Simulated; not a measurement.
SbPd (space group P6_3/mmc, No. 194): a calculation's input that goes back to an entry of the Crystallography Open Database (an earlier step may have relaxed or displaced it).

```xyz
4
Lattice="4.0990 0.0000 0.0000 -2.0495 3.5498 0.0000 0.0000 0.0000 5.6632" Properties=species:S:1:pos:R:3 pbc="T T T"
Sb    0.0000    2.3666    1.4158
Sb    2.0495    1.1833    4.2474
Pd    0.0000    0.0000    0.0000
Pd    0.0000    0.0000    2.8316
```

Bonds are taken as Pd–Pd below 3.2 Å and Pd–Sb below 3.1 Å. Simplification: prune 0- and 1-connected atoms, fold 2-connected ones into links.

What net does this leave?

The result is a binodal (6,8)-connected, three-periodic net: Sb is a 6-connected node; Pd is an 8-connected node, in the ratio 1:1. It is a single net, without interpenetration.

```json
{"node": "Sb", "links": "6", "point symbol": "3³·4⁶·5⁶", "coordination sequence": "6 24 56 96 152"}
{"node": "Pd", "links": "8", "point symbol": "3⁶·4¹²·5⁶·6⁴", "coordination sequence": "8 26 56 98 152"}
```

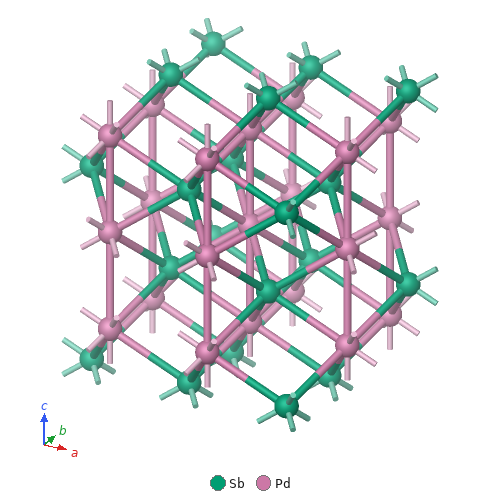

Nodes are coloured by topological kind. Edges to nodes outside the piece are drawn as stubs.

Time and hardware: the HSE06 single point behind this (4 atoms in its input) took 18 s (wall time) on 4 threads (processor not recorded). Command: `dft run input.yaml --threads 4 --pin off --max-ram 3686MiB --backend cpu --events-out ev --progress --plain --runs-dir out`. The program was a development build.
